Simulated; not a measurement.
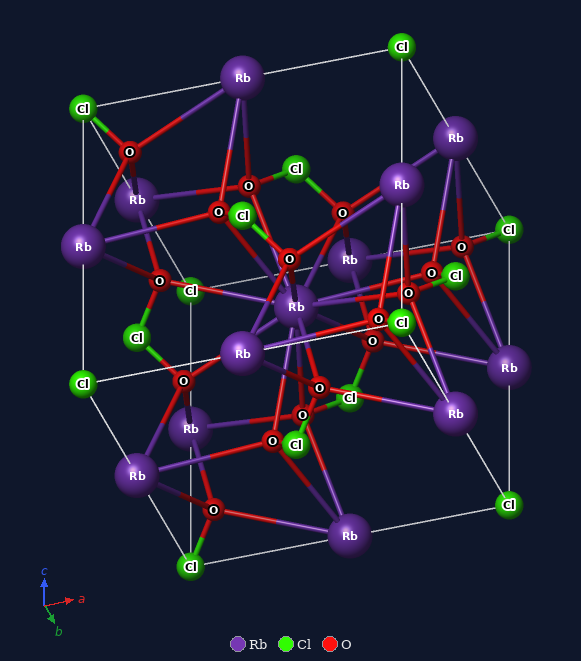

Ball-and-stick drawing of the structure, looking from a general direction. The wireframe shows the conventional unit cell. Cell: a = 7.646 Å, b = 7.646 Å, c = 7.646 Å, α = 90.00°, β = 90.00°, γ = 90.00°.

Write a short crystallographic description.

- The structure is one of RbClO₄.
- Its lattice is face-centred cubic, its space group F-43m (No. 216).
- In the cell are 4 Rb, 4 Cl, 16 O, which makes 4 formula units.
- Coordination numbers (contacts within bonding distance): Rb 12, Cl 4 and O 4.

The initial geometry was a structure as deposited in the Crystallography Open Database. The geometry comes from a coarse first relaxation with DFT PBEsol, scalar-relativistic, plane waves, PAW.

The PBEsol cell relaxation behind this (6 atoms in its input) needed 17 s of wall time on one thread of Intel Xeon Platinum 8124M (Skylake/Cascade Lake), with a peak memory of 0.4 GiB. The host was shared with other jobs. The program was a development build.
